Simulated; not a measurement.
System: RbLaS$_{2}$.

The calculation's input:

```
crystal:
  lattice:
    - [4.3579421955, 2.599143641, 14.89566421]
    - [-2.0610409986, 1.3061320681, 7.4133722425]
    - [0.0646463906, -2.3910119222, 7.3955096088]
  atoms:
    - { symbol: Rb, position: [0.0005995548, 0.0062747373, -0.0058527505] }
    - { symbol: La, position: [0.25700512, 0.4922122895, 0.4994626272] }
    - { symbol: S, position: [0.3781205263, 0.7678003482, 0.778255224] }
    - { symbol: S, position: [0.1232292428, 0.2451389078, 0.2117099083] }
    - { symbol: Rb, position: [0.4954204751, 0.0021295211, 0.0110955001] }
    - { symbol: La, position: [0.7443284515, 0.5120507254, 0.5053353621] }
    - { symbol: S, position: [0.8827506912, 0.7507029666, 0.7875223667] }
    - { symbol: S, position: [0.6166819766, 0.232581901, 0.2334480701] }
kpoints:
  mp_grid: { grid: [4, 6, 6] }
hamiltonian:
  xc: pbesol
scf:
  occupations: { method: fermi_dirac, width: 0.05 }
relax:
  f_tol: 0.01
  cell: {}
  max_steps: 120
output:
  write_density: true
  write_potential: true
  elf: true
  volumetric_format: npy
```

Launched as:

```sh
dft run input.yaml --threads 2 --pin off --max-ram 2211MiB --backend cpu --events-out ev --progress --plain --runs-dir out
```

The fields are those of the run's last geometry, not of the input's.

Space group R-3m; a structure from a database of computed crystals, not necessarily the ambient phase; started from the database structure prototype, which need not be the ambient phase; changed on purpose from its base cell (shaken).

Computed with an electronic-structure code, DFT, PBEsol, plane waves, PAW.

Question: What can the converged valence pseudo-density and electron localisation function tell about the bonding?

Answer: La–S (2.89 Å): the density is about 0.28 e/Å³ at the midpoint; the ELF peaks at about 0.85 in the valence shell of S, 0.8 Å from its nucleus, and drops to about 0.20 between the two atoms; an ionic contact with no shared pair.
Rb–S (3.35 Å): ρ is about 0.09 e/Å³ halfway; the ELF is about 0.10 at the midpoint: a largely ionic contact.

Question: Metal or insulator at this level of theory?

Answer: It is gapped, with a Kohn–Sham gap of 2.5 eV on the k-point mesh (the band edges may lie off the mesh, which would make the gap smaller).

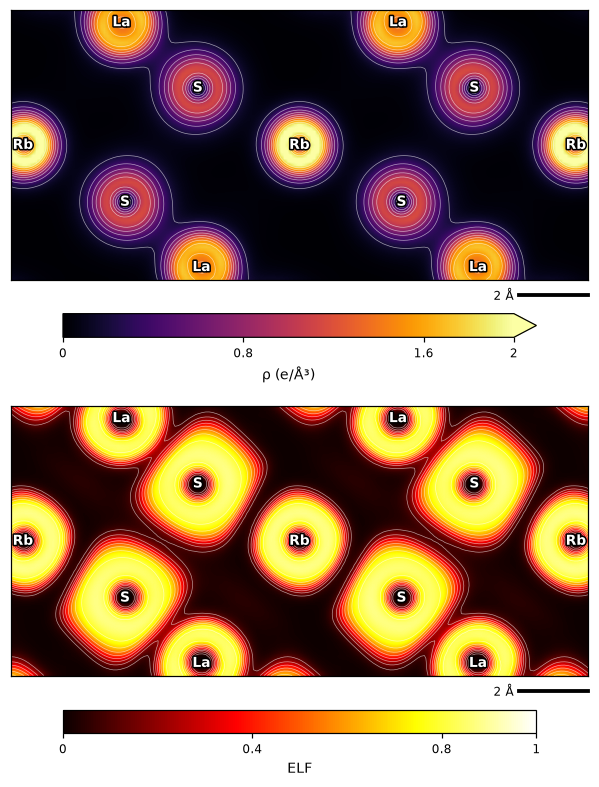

Computed valence pseudo-density and electron localisation function on the (011̄) plane of the calculation cell, in this order. 

In a PAW calculation such maps are meaningful between the atoms, not at the nuclei.

Run time: the PBEsol relaxation behind this (8 atoms in its input) took 4.1 min (wall time) on 2 threads of Arm Neoverse V2, with a peak memory of 0.84 GiB. The host was shared with other jobs. The program was a development build.
